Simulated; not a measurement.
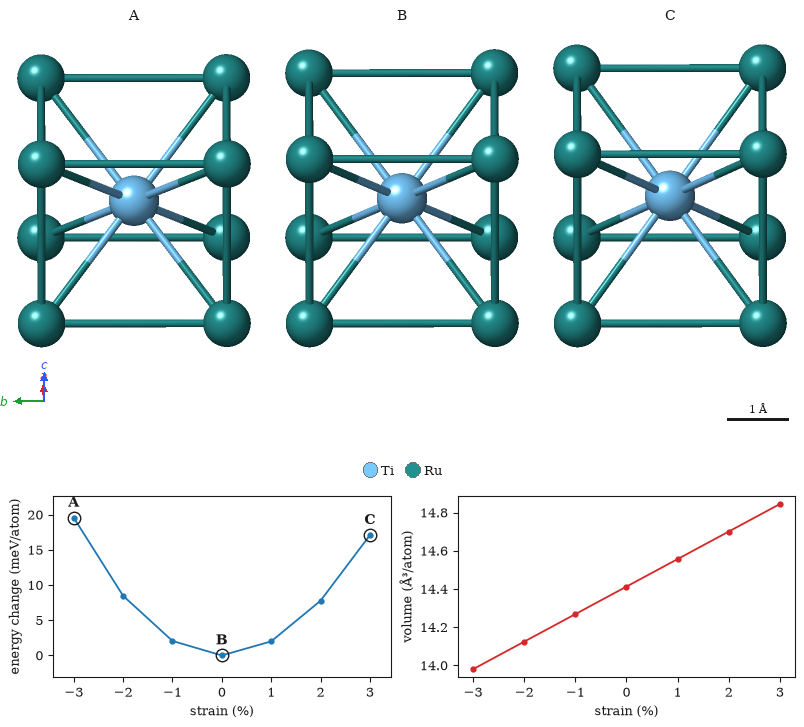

Members of a series of calculations on solid TiRu (set up in Pm-3m), marked on the first curve. A ball-and-stick model of the cell of the calculation, seen from a free direction.

These are results of DFT r2SCAN, scalar-relativistic, plane waves, PAW, not measurements. Set-up: plane-wave cutoff 500 eV; k-point mesh 14 × 14 × 14; occupations gaussian; smearing width 0.1 eV; no spin polarisation.

**Describe the series.**

Strain along c alone, the other axes held, atoms relaxed. A (strain −3.0 %): energy change 19.6 meV/atom, volume 13.98 Å³ per atom. B (strain 0.0 %): energy change 0.0 meV/atom, volume 14.41 Å³ per atom. C (strain 3.0 %): energy change 17.1 meV/atom, volume 14.85 Å³ per atom. The rest compares A with C. The volume changes by +6.2 %, with a = b unchanged at 3.066 Å, c 2.974 → 3.158 Å (+6.2 %). Some distances before and after: Ti–Ti 2.974 → 3.158 Å, Ru–Ru 2.974 → 3.158 Å, Ru–Ti 2.629 → 2.682 Å.

Run times: 6 of the runs behind this (r2SCAN single point; inputs of 2 atoms) took 6 to 9.9 s of wall time each (median 7.3 s), on one thread (processor not recorded). The program was a development build.
